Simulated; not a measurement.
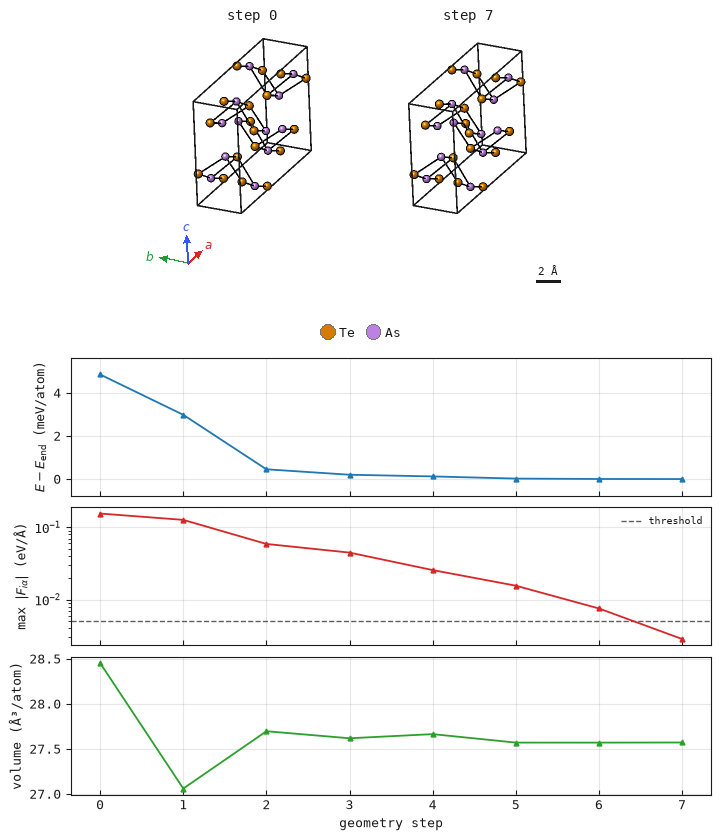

First and last geometry of a relaxation of solid Te3As2 (set up in C2/m), with the history of the run. A ball-and-stick model of the conventional cell (2 times the calculation's cell), seen from a free direction. Lengths and directions refer to the drawn axes.

All numbers below come from DFT PBEsol, scalar-relativistic, plane waves, PAW. Settings: plane-wave cutoff 420 eV; k-point mesh 10 × 10 × 4; occupations gaussian; smearing width 0.02 eV; no spin polarisation; cell and atoms relaxed; force threshold 0.005 eV/Å; at most 80 steps.

**What do the curves and the structures tell?**

After 7 geometry steps the energy has fallen by 4.9 meV per atom. Largest force component: 0.16 eV/Å at the start, 0.0028 eV/Å at the end. Pressure: −0.74 GPa at the start and 0.00 GPa at the end. The largest moves relative to the cell, 0.074 Å, are those of As atoms. Largest moves by element: As 0.074 Å, Te 0.057 Å. The volume changes by −3.1 %, with a 14.357 → 14.142 Å (−1.5 %), b 4.020 → 4.025 Å (+0.1 %), c 9.899 → 9.742 Å (−1.6 %), β 95.1° → 96.1°. Among the contacts that change: As–Te 2.992 → 2.924 Å, As–Te 2.647 → 2.672 Å, As–Te 2.762 → 2.785 Å, As–Te 2.738 → 2.761 Å. The space group stays C2/m (No. 12).
